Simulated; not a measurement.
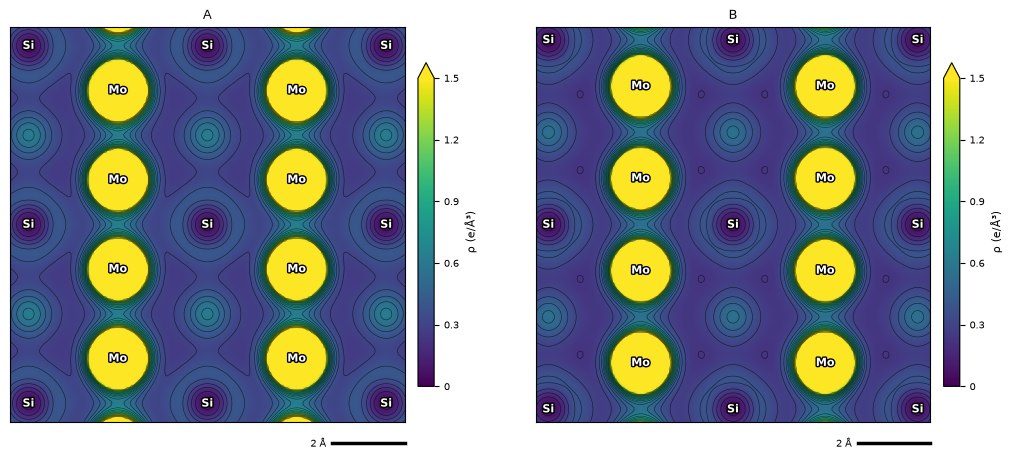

SiMo3. The valence charge density (pseudo) of two cells that differ in size, on the (100) plane of each (indices in the axes of the calculation cell), at one length scale and on one colour scale: B has 16.2 Å³ an atom and A 14.8.

Computed with an electronic-structure code, DFT PBE, scalar-relativistic, plane waves, PAW.

In a PAW calculation such maps are meaningful between the atoms, not at the nuclei.

The larger cell:

```xyz
8
Lattice="5.0648 0.0000 0.0000 0.0000 5.0648 0.0000 0.0000 0.0000 5.0648" Properties=species:S:1:pos:R:3 pbc="T T T"
Si    0.0000    0.0000    0.0000
Si    2.5324    2.5324    2.5324
Mo    1.2662    0.0000    2.5324
Mo    2.5324    3.7986    0.0000
Mo    3.7986    0.0000    2.5324
Mo    2.5324    1.2662    0.0000
Mo    0.0000    2.5324    3.7986
Mo    0.0000    2.5324    1.2662
```

The smaller cell: a = 4.906 Å, b = 4.906 Å, c = 4.906 Å, α = 90.00°, β = 90.00°, γ = 90.00°.

### What does the compression do to the bonding and the properties?

From the larger cell to the smaller, the shortest Si–Mo contact goes from 2.83 to 2.74 Å, and the density at its midpoint from 0.27 to 0.31 e/Å³; Mo–Mo goes from 2.53 to 2.45 Å, and the density at its midpoint from 0.55 to 0.62 e/Å³; the pressure goes from −19 to 0.0 GPa.

Wall times with 8 atoms in the input: PBE single point, 3.7 s on 2 threads of Intel Xeon 6975P-C (Granite Rapids); PBE cell relaxation, 84 s on 2 threads of AMD EPYC (Zen 3). Launch command: `dft run input.yaml --threads 2 --pin off --max-ram 5120MiB --backend cpu --events-out ev --progress --plain --runs-dir out`. Each time covers all that its run computed. The hosts were shared, and the program was a development build.
